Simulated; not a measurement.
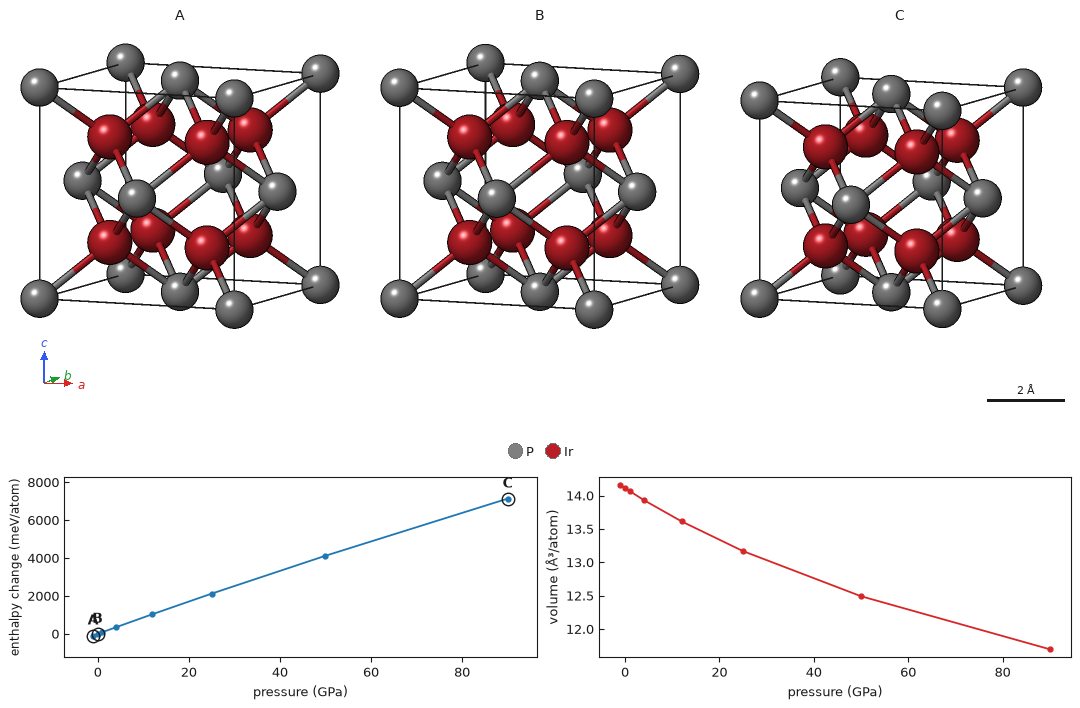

Members of a series of calculations on crystalline PIr2 (set up in Fm-3m), marked on the first curve. The picture is a ball-and-stick view of the conventional cell (4 times the calculation's cell), seen slightly off an axis. Lengths and directions refer to the drawn axes.

Method: DFT PBEsol, scalar-relativistic, plane waves, PAW. Set-up: plane-wave cutoff 420 eV; k-point mesh 14 × 14 × 14; occupations gaussian; smearing width 0.1 eV; no spin polarisation.

How does the crystal respond to pressure?

Answer. The structure is relaxed at several pressures. A (pressure −1.0 GPa): enthalpy change −88.2 meV/atom, volume 14.16 Å³ per atom. B (pressure 0.0 GPa): enthalpy change 0.0 meV/atom, volume 14.11 Å³ per atom. C (pressure 90.0 GPa): enthalpy change 7138 meV/atom, volume 11.70 Å³ per atom. The rest compares A with C. Cell: a = b = c 5.539 → 5.197 Å (−6.2 %). Volume −17.4 %. Some distances before and after: Ir–P 2.398 → 2.250 Å.

Cost: 8 of the runs behind this (inputs of 3 atoms) took 9.8 to 20 s of wall time each (median 18 s), on 1 to 4 threads of Arm Neoverse N1 or Arm Neoverse V2. For example: PBEsol cell relaxation, 11 s on 4 threads. The hosts were shared with other jobs. The program was a development build.
